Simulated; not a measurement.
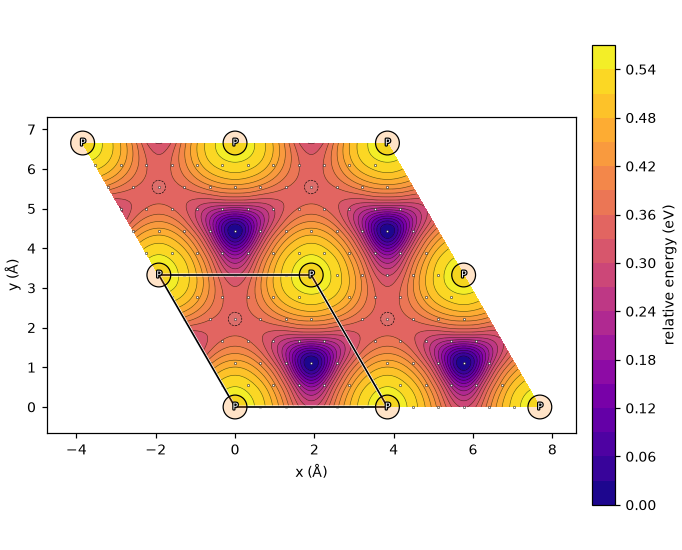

Mg on an AlP(111) slab cut from the F-43m phase, its upper half relaxed before the scan (16 atoms of substrate and one adsorbate in a 2 × 2 cell). Mg is moved over the surface cell; relaxed at each place: the height of the adsorbate's atoms; substrate rigid; the origin of the map has the adsorbate above P9. Places are given modulo a cell vector. The map is drawn in real space over the plane of the surface. Grid: 6 × 6 points; 10 points were computed and 26 follow by symmetry. Places are given in fractions of the 1 × 1 surface cell. All energies are given in eV relative to the lowest grid point. Method: DFT LDA, scalar-relativistic, plane waves, PAW. Settings: cutoff 420 eV, k-mesh 6×6×1, gaussian smearing 0.05 eV, no spin polarisation.

In the figure: filled contours, dots at the grid points, labelled circles for the atoms of the top layer and small ones for the second layer, the outline of one cell of the 2 × 2 shown. Between grid points the surface is interpolated.

The lowest grid point is at a threefold hollow, (4/6, 2/6) of the cell vectors. The highest grid point, the top site over a surface P atom, (0/6, 0/6) of the cell vectors, lies 0.560 eV above the lowest. On the interpolated surface the easiest way out of the lowest well to its copy in the next cell or period passes a barrier of about 0.35 eV. At the lowest point the adsorbate has 3 P at 2.71 Å as nearest neighbours, at the highest 1 P at 2.90 Å. Its relaxed height above the top atom is 1.55 Å at the lowest and 2.90 Å at the highest point.

The level of theory is changed to the program, DFT PBE, scalar-relativistic, plane waves, PAW; with it change the cell, relaxed at the new level (first cell vector 7.787 Å, before 7.685 Å).

> What does this change do to the map?

The lowest place stays at a threefold hollow, (4/6, 2/6) of the cell vectors. The span from the lowest to the highest grid point shrinks from 0.560 to 0.290 eV. The easiest pass out of the lowest well goes from about 0.35 to about 0.19 eV on the interpolated surfaces. In the new map: at the lowest point the adsorbate has 3 P at 2.85 Å as nearest neighbours, at the highest 1 P at 3.38 Å. Its relaxed height above the top atom is 1.75 Å at the lowest and 3.38 Å at the highest point.

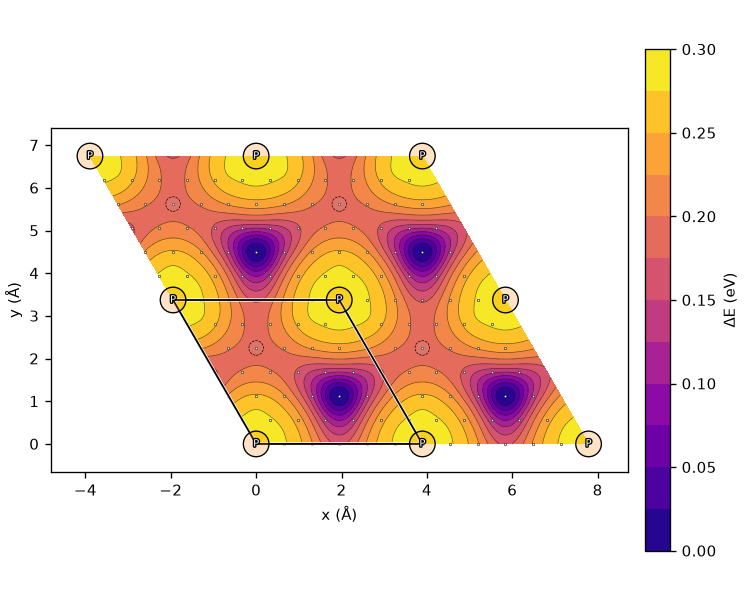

The map after the change, on a colour scale of its own. In the figure: filled contours, dots at the grid points, labelled circles for the atoms of the top layer and small ones for the second layer, the outline of one cell of the 2 × 2 shown. Between grid points the surface is interpolated.

PAW datasets: the set soft_1.

Cost: of two timed runs behind this (inputs of 17 atoms), the shorter took 13 min of wall time and the longer 45 min, on one thread of AMD EPYC 9R45 (Zen 5) or Arm Neoverse V1. Launch command: `dft run input.yaml --threads 1 --pin off --max-ram 3072MiB --backend cpu --events-out ev --progress --plain --runs-dir out`. The hosts were shared with other jobs. The program was a development build.
